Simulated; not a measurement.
Input

```
crystal:
  lattice:
    - [2.7833395248, 0.0, 0.0]
    - [-1.3916697624, 2.4104427359, 0.0]
    - [0.0, 0.0, 10.8430490062]
  atoms:
    - { symbol: Ni, position: [0.0, 0.0, 0.0] }
    - { symbol: Ni, position: [0.0, 0.0, 0.5] }
    - { symbol: O, position: [0.6666666667, 0.3333333333, 0.0860929541] }
    - { symbol: O, position: [0.6666666667, 0.3333333333, 0.4139070459] }
    - { symbol: O, position: [0.3333333333, 0.6666666667, 0.9139070459] }
    - { symbol: O, position: [0.3333333333, 0.6666666667, 0.5860929541] }
basis:
  ecutwfc: 420
kpoints:
  mp_grid: { grid: [12, 12, 4] }
hamiltonian:
  xc: pbesol
scf:
  occupations: { method: gaussian, width: 0.05 }
output:
  forces: true
  stress: true
  eigenvalues: true
  write_density: true
  write_potential: true
  elf: true
  volumetric_format: npy
```

Run with:

```sh
dft run input.yaml --threads 1 --pin off --max-ram 2560MiB --backend cpu --events-out ev --progress --plain --runs-dir out
```

Below, planes, directions and counts refer to the conventional cell (a = 2.78 Å, b = 2.78 Å, c = 10.84 Å, α = 90.00°, β = 90.00°, γ = 120.00°).

Space group P6₃/mmc; a cell that goes back to a database of computed crystals (as listed there, or changed since), not necessarily the ambient phase; computed without spin polarisation.

Level of theory: DFT PBEsol, scalar-relativistic, plane waves, PAW.

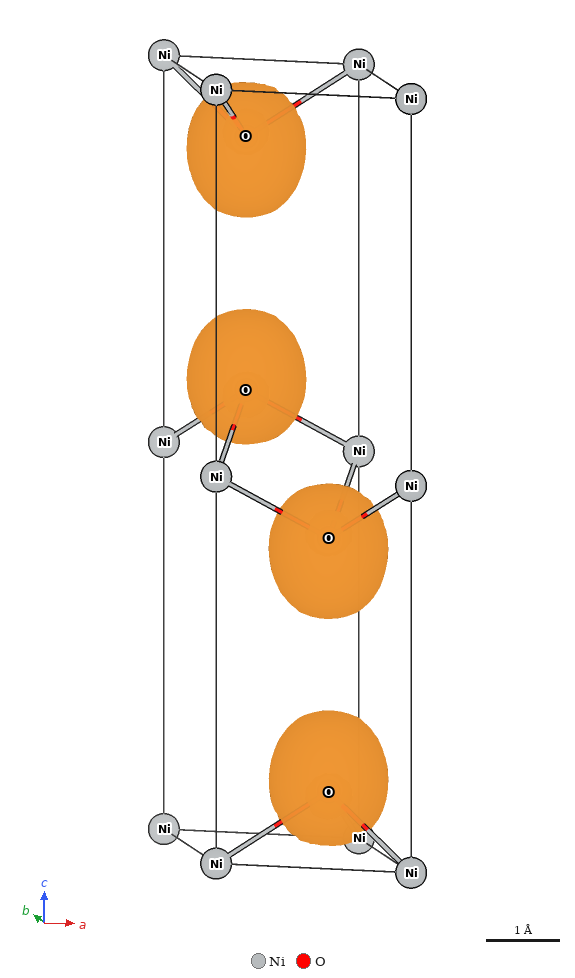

NiO2. Isosurface of the ELF at 0.65 (orange), seen slightly off an axis. Core shells and regions of very low density are left out. Sticks mark near contacts.

What do the ELF domains correspond to?

The ELF exceeds this value in four regions wrapped around O (the valence shell of each), counted in one cell of 6 atoms. Regions shared between cells count once. Profiles from the grid: Ni–O (1.86 Å): the ELF peaks at about 0.85 in the valence shell of O, 0.6 Å from its nucleus, and is about 0.30 at the midpoint.

The PBEsol single point behind this (6 atoms in its input) took 29 s (wall time) on one thread of Intel Xeon at 2.5 GHz (Skylake/Cascade Lake), with a peak memory of 0.42 GiB. The host was shared, so the time is rough. The program was a development build.
